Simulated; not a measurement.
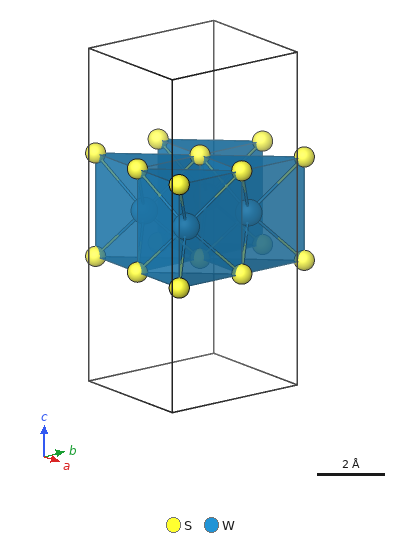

Figure 1. The structure (polyhedral view of the 2 × 2 repeat of the cell, with the vacuum cut short, seen slightly off an axis; polyhedra are completed across the faces of the cell).

**Single-point calculation of WS2**

- system: WS2 (slab, 3 atoms in the cell)
- method: DFT PBE+D3(BJ), scalar-relativistic, plane waves, PAW, no spin polarisation

The structure derives from a Materials Project entry. It belongs to a series of runs on one base structure; here: one layer taken out of the bulk.

### Input file
```yaml
crystal:
  lattice:
    - [3.1597167005, 0.0, 0.0]
    - [-1.5798583503, 2.7363949314, 0.0]
    - [0.0, 0.0, 32.3040145634]
  atoms:
    - { symbol: S, position: [0.6666666667, 0.3333333333, 0.4512133813] }
    - { symbol: W, position: [0.3333333333, 0.6666666667, 0.5] }
    - { symbol: S, position: [0.6666666667, 0.3333333333, 0.5487866187] }
  periodic: [true, true, false]
basis:
  ecutwfc: 420
kpoints:
  mp_grid: { grid: [6, 6, 1] }
hamiltonian:
  xc: pbe
  dispersion: d3bj
scf:
  occupations: { method: gaussian, width: 0.1 }
output:
  forces: true
  stress: true
  eigenvalues: true
```

Hardware: 1 thread of an Arm (aarch64) CPU, shared host.

Launch command:
```bash
dft run input.yaml --threads 1 --pin off --max-ram 3072MiB --backend cpu --events-out ev --progress --plain --runs-dir out
```

### The program's output
```
Engine: dft, aarch64-unknown-linux-gnu
Pseudopotentials: kind: paw
Pseudopotential: S, paw, valence charge 6, recommended cutoff 420 eV (normal), S.paw
Pseudopotential: W, paw, valence charge 14, recommended cutoff 420 eV (normal), W.paw
Functional definition: PBE
  parameter kappa = 0.804
  parameter beta = 0.06672455060314922
  exchange = pbe_x(kappa = kappa, mu = beta*pi^2/3)
  correlation = pbe_c(beta = beta)
Crystal: 3 atoms, lattice volume = 279.308 Å³
Basis set: ecut = 420 eV, 5411 PW (Γ), exchange–correlation on 48×48×432 points (8 copies of the dense FFT grid, shifted against one another)
Bands: 17, of which v1, the nominal top of the filled ones, is band 13 counted from 1 (12 counted from 0)
Symmetry: 12 space group operations
Space group: P-6m2 (ITA 187), of the structure as read, at distance tolerance 6.5e-5 Å
k-points: 7 of 36 (time reversal used)
Non-local potential: S, projectors of the file, l = 0: 2, l = 1: 2, l = 2: 2
Non-local potential: W, projectors of the file, l = 0: 3, l = 1: 2, l = 2: 2, l = 3: 1
PAW form: soft (Blöchl's): semilocal exchange-correlation on the pseudo side does not see the compensation charge
PAW one-centre angular grid: S, 110 points (default); XC on 64 Gauss nodes
PAW one-centre angular grid: W, 590 points (default); XC on 64 Gauss nodes
Initial density: superposition of atomic densities (neutral atoms: chi_scale 0, normalization atom), corrected by the library's trained network
Initial wavefunctions: pseudopotential atomic-orbital guess
Functional: x = pbe(κ = 0.804, μ = 0.2195149727645171), c = pbe(β = 0.06672455060314922)
SCF iter   1: F=—  HF=-12192.349469 eV  |F-HF|=—  |Δ(HF+E_count)|=         —  Δρ=2.60e-3  dr2=2.43e-2  ethr=1.77e-3  ⟨swp⟩=13.3  Hψ=1107  notcnv=0
preconditioner: auto → Resta (q_TF=auto, 1.837 Å⁻¹)  ε∞=2.2  [insulator: Δε(μ)=1.921 eV  Ē_g=8.745 eV  σ=0.100 eV  W_gap=1.00  n_scr=18 (ndim 8)  ℏωp=9.4 eV  f_vac=0.780  D(μ)=0.00/eV (n_scr^D=0)  ε∞_Penn≈2.2  vacuum switching on, ρ_ref=5.5e-3 e/Å³]
SCF iter   2: F=—  HF=-12192.355153 eV  |F-HF|=—  |Δ(HF+E_count)|=   5.68e-3  Δρ=1.81e-3  dr2=1.69e-2  ethr=9.36e-5  ⟨swp⟩=3.9  Hψ=371  notcnv=0
SCF iter   3: F=—  HF=-12192.353700 eV  |F-HF|=—  |Δ(HF+E_count)|=   1.45e-3  Δρ=9.85e-4  dr2=1.21e-3  ethr=6.51e-5  ⟨swp⟩=2.9  Hψ=182  notcnv=0
SCF iter   4: F=—  HF=-12192.355759 eV  |F-HF|=—  |Δ(HF+E_count)|=   2.06e-3  Δρ=1.59e-4  dr2=5.52e-5  ethr=4.65e-6  ⟨swp⟩=3.9  Hψ=306  notcnv=0
SCF iter   5: F=—  HF=-12192.355765 eV  |F-HF|=—  |Δ(HF+E_count)|=   6.00e-6  Δρ=4.35e-5  dr2=5.54e-6  ethr=2.12e-7  ⟨swp⟩=2.4  Hψ=222  notcnv=0
SCF iter   6: F=—  HF=-12192.355766 eV  |F-HF|=—  |Δ(HF+E_count)|=   6.35e-7  Δρ=8.51e-6  dr2=2.30e-7  ethr=2.13e-8  ⟨swp⟩=3.6  Hψ=292  notcnv=0
SCF iter   7: F=-12192.355766 eV  HF=-12192.355766 eV  |F-HF|=1.03e-8  |Δ(HF+E_count)|=   2.08e-7  Δρ=1.72e-6  dr2=1.11e-8  ethr=3.85e-10  ⟨swp⟩=12.6  Hψ=844  notcnv=0
SCF 1 converged in 7 iterations: F = -12192.355766 eV  dr2 = 1.11e-8
  greatest PAW one-centre occupation: 1.000 electrons in one spin orbital (limit 2), on the W atom at site 1 (counted from 0), in its partial waves of l = 0
```

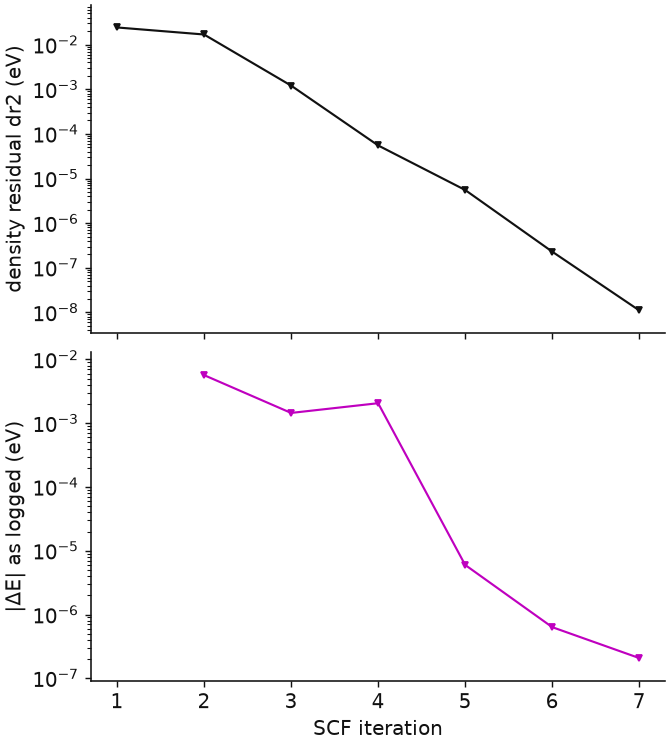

Figure 2. Convergence of the self-consistent field: density residual dr2 and size of the energy change against the SCF iteration. The residual falls at every step.

```
SCF converged after 7 iterations
Free energy (F): -12192.355766 eV
Harris-Foulkes:  -12192.355766 eV  (|F-HF|=1.03e-8)
Internal energy: -12192.355766 eV  (E = F + TS)
E sigma→0 (E₀):  -12192.355766 eV
Fermi energy:    -4.725053 eV
--- Per-component energies (eV) ---
  E_band       = -622.031377
  E_kinetic    = 666.309180
  E_local      = -48536.314577  (includes V_loc(G=0)·N_el)
  E_nonlocal   = 57.293461
  E_hartree    = 23870.372981
  E_xc         = -462.119365
  E_vxc        = -414.956998  (∫ρ·V_xc dr)
  E_paw        = -9763.130206  (= ΣΔE_a)
  E_vpaw       = -135.095107  (= ΣTr[D̂ρ^β])
  E_aug_tail   = -0.000062  (compensation charges beyond the density's cutoff)
  E_ewald      = 21976.162260
  E_disp       = -0.929439  (pairwise vdW)
  E_smearing   = -0.000000  (= −TS)
  E_closure    = -0.000000  (closes the sum)
  Σ components = -12192.355766   (vs F -12192.355766, Δ=0.00e0)
--- Forces (eV/Å), atoms counted from 1 ---
  atom   1  S      0.00000000     0.00000000    -0.00249583
  atom   2  W      0.00000000     0.00000000     0.00000000
  atom   3  S      0.00000000     0.00000000     0.00249583
  max |Σ_I F_I| component: 5.09e-17 eV/Å
--- 2D stress c σ (N/m, compression-positive) ---
       -0.012262      -0.000000       0.000000
        0.000000      -0.012262       0.000000
        0.000000       0.000000       0.000000
  P = ½ c Tr σ = -0.0123 N/m
--- Band table (eV; the first three rows and the last of 7) ---
  k-point 0: bands = ["-79.6139", "-43.9109", "-43.7299", "-43.7299", "-20.5142", "-18.8810", "-12.1044", "-8.4991", "-8.4991", "-7.8779", "-7.2527", "-7.2527", "-5.8171", "-2.7462", "-2.7462", "-2.6135", "-2.6135"]
  k-point 1: bands = ["-79.6092", "-43.8943", "-43.8214", "-43.7512", "-20.0624", "-18.7124", "-11.5843", "-9.5063", "-8.8899", "-8.0665", "-7.8673", "-7.1077", "-6.1083", "-3.3420", "-2.9406", "-2.8374", "-2.0369"]
  k-point 2: bands = ["-79.5999", "-44.0002", "-43.8609", "-43.7935", "-18.9995", "-18.3265", "-11.4959", "-10.2431", "-10.1989", "-8.7395", "-7.6560", "-7.2340", "-6.9247", "-3.1038", "-3.0673", "-2.0186", "-1.1748"]
  k-point 6: bands = ["-79.5929", "-43.9973", "-43.9625", "-43.8357", "-17.9967", "-17.9251", "-11.5084", "-11.0849", "-10.2116", "-9.5802", "-8.9727", "-8.1136", "-5.6837", "-3.7664", "-2.3918", "-1.6136", "-0.0480"]
```

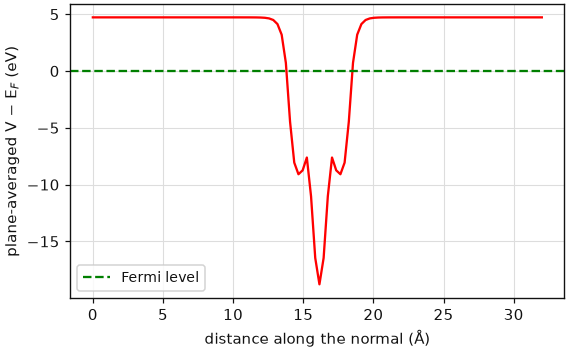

Figure 3. Plane average of the electrostatic potential energy of an electron across the cell, from the Fermi level. The vacuum level lies 4.73 eV above the Fermi level.

### Results in brief

| quantity | value |
| --- | --- |
| outcome | converged |
| electrons treated | 26 |
| free energy | −12192.3558 eV |
| vacuum level above the Fermi level, top face | 4.73 eV |
| vacuum level above the Fermi level, bottom face | 4.73 eV |
| Fermi energy | −4.725 eV |
| gap on the k-point mesh | 1.92 eV |
| vacuum level above the Fermi level (upper face) | 4.73 eV |
| largest force (length of the vector) | 0.002 eV/Å |
| wall time | 4.2 s |
| peak memory | 0.38 GiB |

Spin–orbit coupling is left out, which matters for W.
